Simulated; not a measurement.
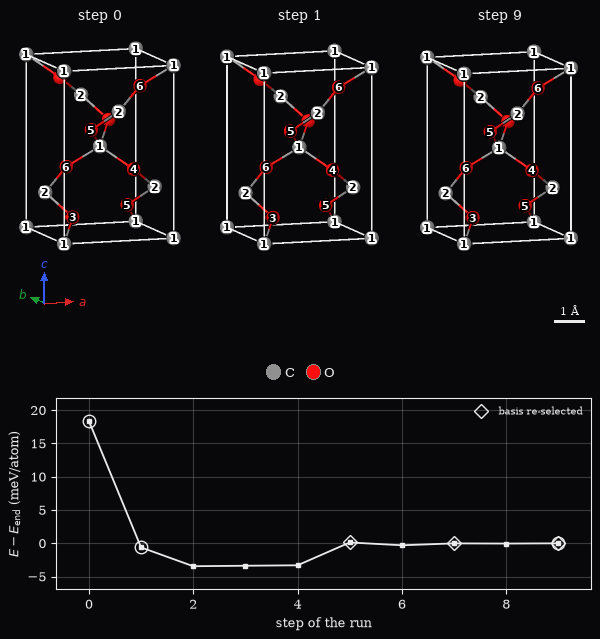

Frames of a relaxation of solid CO2 (built on the measured structure type), marked on the history of the run. A ball-and-stick model of the conventional cell (2 times the calculation's cell), seen slightly off an axis. Lengths and directions refer to the drawn axes.

All numbers below come from DFT, LDA, plane waves, PAW. (plane-wave cutoff 420 eV; k-point mesh 8 × 8 × 8; occupations fermi dirac; smearing width 0.02 eV; no spin polarisation; cell and atoms relaxed; force threshold 0.005 eV/Å)

Question: Describe the path.

Answer: The largest moves relative to the cell, 0.018 Å, are those of O3, O4, O5 and O6. O3 goes along +a. C stays in place. Cell: a = b 3.964 → 3.869 Å (−2.4 %), c 5.984 → 5.894 Å (−1.5 %). Volume −6.2 %. Near-neighbour distances that change, for instance: C1–O3 1.402 → 1.381 Å. The space group stays I-42d (No. 122). After 6 accepted moves (9 points after the start) the energy has fallen by 18.4 meV per atom. Largest force component: 0.53 eV/Å at the start, under 0.0001 eV/Å at the end. Pressure: −13.59 GPa at the start and 0.00 GPa at the end. At 3 points the geometry stayed and the basis and grid were re-selected for the new cell (energy shift of 3.4 meV per atom at most each time). Energy changes below include the shifts from bases selected anew. From step 0 to 1: O atoms move most (0.02 Å), volume −4.5 %, energy −19.0 meV per atom. From step 1 to 9: volume −1.8 %, energy +0.6 meV per atom.

```json
{"step": "0", "E − E(0), meV/atom": "0.00", "largest force component, eV/Å": "0.5344", "pressure, GPa": "-13.59", "volume, Å³/atom": "7.837", "note": ""}
{"step": "1", "E − E(0), meV/atom": "-18.99", "largest force component, eV/Å": "0.2722", "pressure, GPa": "-4.58", "volume, Å³/atom": "7.486", "note": ""}
{"step": "2", "E − E(0), meV/atom": "-21.82", "largest force component, eV/Å": "0.0572", "pressure, GPa": "-0.04", "volume, Å³/atom": "7.368", "note": ""}
{"step": "3", "E − E(0), meV/atom": "-21.75", "largest force component, eV/Å": "0.0227", "pressure, GPa": "-0.02", "volume, Å³/atom": "7.381", "note": ""}
{"step": "4", "E − E(0), meV/atom": "-21.68", "largest force component, eV/Å": "0.0003", "pressure, GPa": "0.00", "volume, Å³/atom": "7.388", "note": ""}
{"step": "5", "E − E(0), meV/atom": "-18.25", "largest force component, eV/Å": "0.0012", "pressure, GPa": "-0.73", "volume, Å³/atom": "7.388", "note": "same geometry, new basis"}
{"step": "6", "E − E(0), meV/atom": "-18.68", "largest force component, eV/Å": "0.0006", "pressure, GPa": "-0.01", "volume, Å³/atom": "7.354", "note": ""}
{"step": "7", "E − E(0), meV/atom": "-18.39", "largest force component, eV/Å": "0.0002", "pressure, GPa": "-0.05", "volume, Å³/atom": "7.354", "note": "same geometry, new basis"}
{"step": "8", "E − E(0), meV/atom": "-18.42", "largest force component, eV/Å": "0.0000", "pressure, GPa": "0.00", "volume, Å³/atom": "7.351", "note": ""}
{"step": "9", "E − E(0), meV/atom": "-18.38", "largest force component, eV/Å": "0.0000", "pressure, GPa": "0.00", "volume, Å³/atom": "7.351", "note": "same geometry, new basis"}
```

Timing: the LDA relaxation behind this (6 atoms in its input) needed 12 s (wall time) on 4 threads of Arm Neoverse V1, with a peak memory of 0.38 GiB. The command was `dft run input.yaml --threads 4 --pin off --max-ram 7372MiB --backend cpu --events-out ev --progress --plain --runs-dir out`. The host was shared, so the time is rough. The program was a development build.
